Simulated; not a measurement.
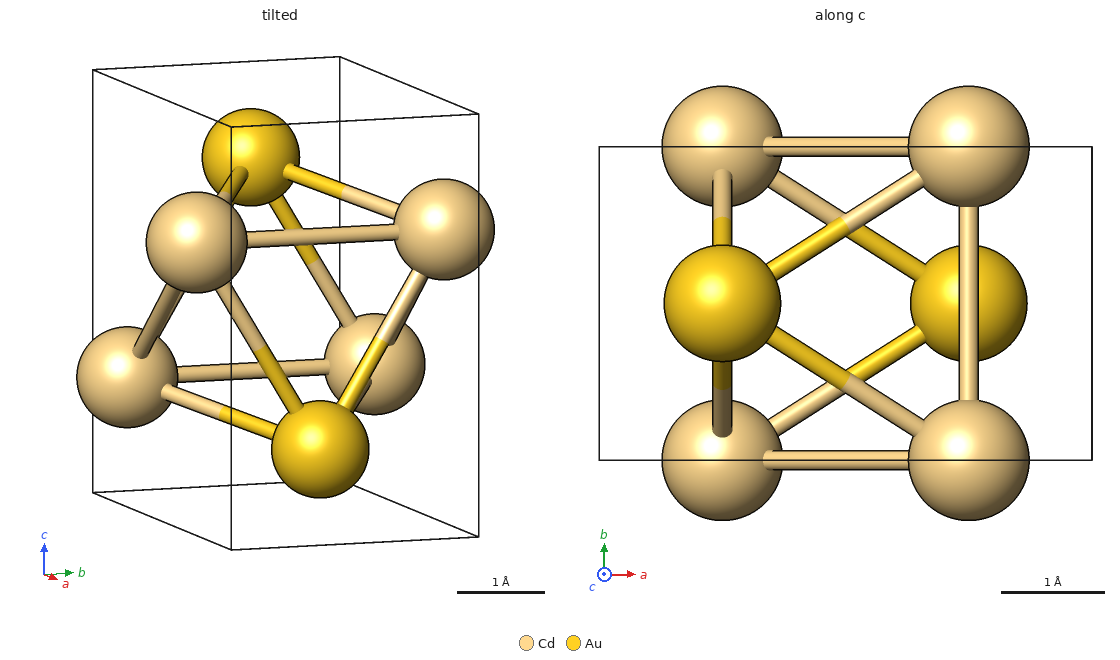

Shown here is a ball-and-stick view of the crystal, taken slightly off an axis and along the c axis. The frame is the conventional unit cell; atoms at its boundary are shown with their periodic copies. Cell: a = 4.79 Å, b = 3.05 Å, c = 4.97 Å, α = 90.00°, β = 90.00°, γ = 90.00°.

Starting structure: a structure as deposited in the Crystallography Open Database. Earlier steps of the study, as a rule a relaxation of our own, may have changed the cell and positions, so they can lie some per cent off the listed ones. It was run through an electronic-structure code as a DFT input.

Q: Summary of the structure:

A: Chemical formula CdAu. The space group is Pmma (No. 51); the lattice is primitive orthorhombic. It has 4 atoms to the cell (2 Cd, 2 Au). About every Cd there are eight Au and four Cd (about 2.9 Å to Au, 3.1 Å to Cd). Each Au is bonded to eight Cd and four Au (about 2.9 Å to Cd, 3.0 Å to Au). The bonds build a three-dimensional framework.

Method used: DFT PBEsol, scalar-relativistic, plane waves, PAW. It ran with E_cut = 420 eV, a 10×14×10 mesh of k-points, Gaussian smearing of 0.1 eV, no spin polarisation.

Q: Predict the gap.

A: No gap: in this calculation bands cross the Fermi level.

Q: What are the atomic charges by Bader's partition?

A: Cd +0.47 e; Au -0.47 e.

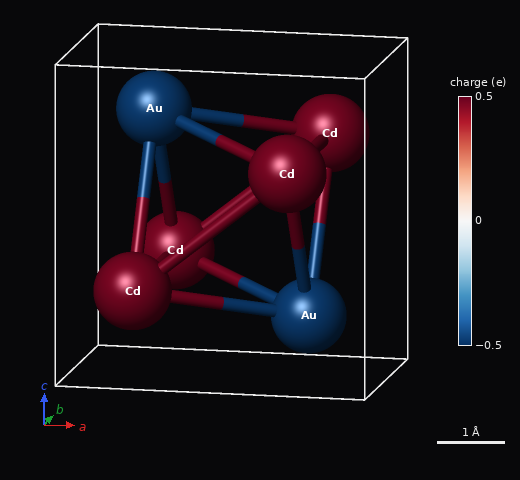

The atoms coloured by those charges. The run's cell of 4 atoms is drawn.

Q: Do the forces and the stress vanish for this geometry?

A: Yes. All forces vanish to within 0.01 eV/Å. The pressure is 0.0 GPa, close to zero.

A run of the PBEsol single point behind this (4 atoms in its input) took 51 s of wall time on one thread of AMD EPYC 9R45 (Zen 5), with a peak memory of 1.6 GiB. The command was `dft run input.yaml --threads 1 --pin off --max-ram 2560MiB --backend cpu --events-out ev --progress --plain --runs-dir out`. The host was shared, so the time is rough. The program was a development build.
